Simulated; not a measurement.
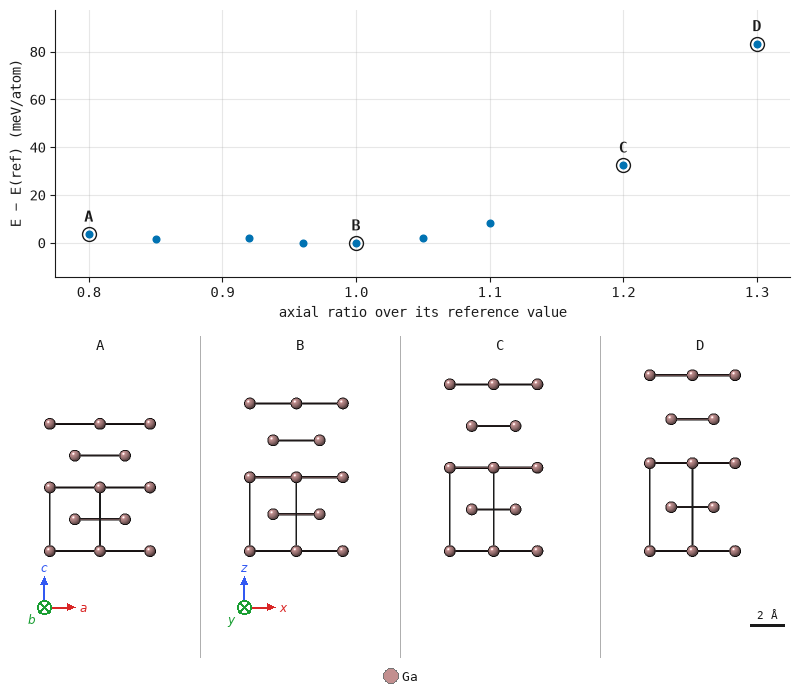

Crystalline Ga (I4/mmm): the ratio of the cell's length along z to its lengths across, counted as 1 for the reference, is changed at fixed volume (a c/a path), with the atoms kept at their fractional coordinates. x, y and z are the Cartesian axes of the input. The lettered frames are marked on the plot. The picture is a ball-and-stick view of the conventional cell (2 times the calculation's cell), repeated 2 × 3 × 2 with one cell outlined, seen along the b axis. Lengths and directions refer to the drawn axes.

Method: DFT PBEsol, scalar-relativistic, plane waves, PAW. Set-up: plane-wave cutoff 420 eV; k-point mesh 26 × 26 × 26; occupations gaussian; smearing width 0.15 eV; no spin polarisation. Energies (free energies at the smearing named) are counted from the cell as listed in its source, which wasn't relaxed.

Read off the main features of the energy profile.

The lowest computed point lies at the relative ratio 1.00 (0.0 meV/atom). Further local minima among the points: 0.85 (1.7 meV/atom). At the ends of the scan the energy is 3.7 meV/atom (0.80) and 83.4 meV/atom (1.30). The distortion keeps the space group I4/mmm. At the relative ratio 1.30 the cell of the drawing goes a 2.808 → 2.573 Å, b 2.808 → 2.573 Å, c 4.458 → 5.310 Å.

The computed points:

```
axial ratio over its reference value  E − E(ref) (meV/atom)
                                0.80                    3.7
                                0.85                    1.7
                                0.92                    1.9
                                0.96                    0.1
                                1.00                    0.0
                                1.05                    1.8
                                1.10                    8.4
                                1.20                   32.5
                                1.30                   83.4
```

Cost: 9 of the runs behind this (PBEsol single point) took 12 to 16 s of wall time each (median 14 s), on one thread of Arm Neoverse V2. Launch command: `dft run input.yaml --threads 1 --pin off --max-ram 2560MiB --backend cpu --events-out ev --progress --plain --runs-dir out`. The hosts were shared, and the program was a development build.
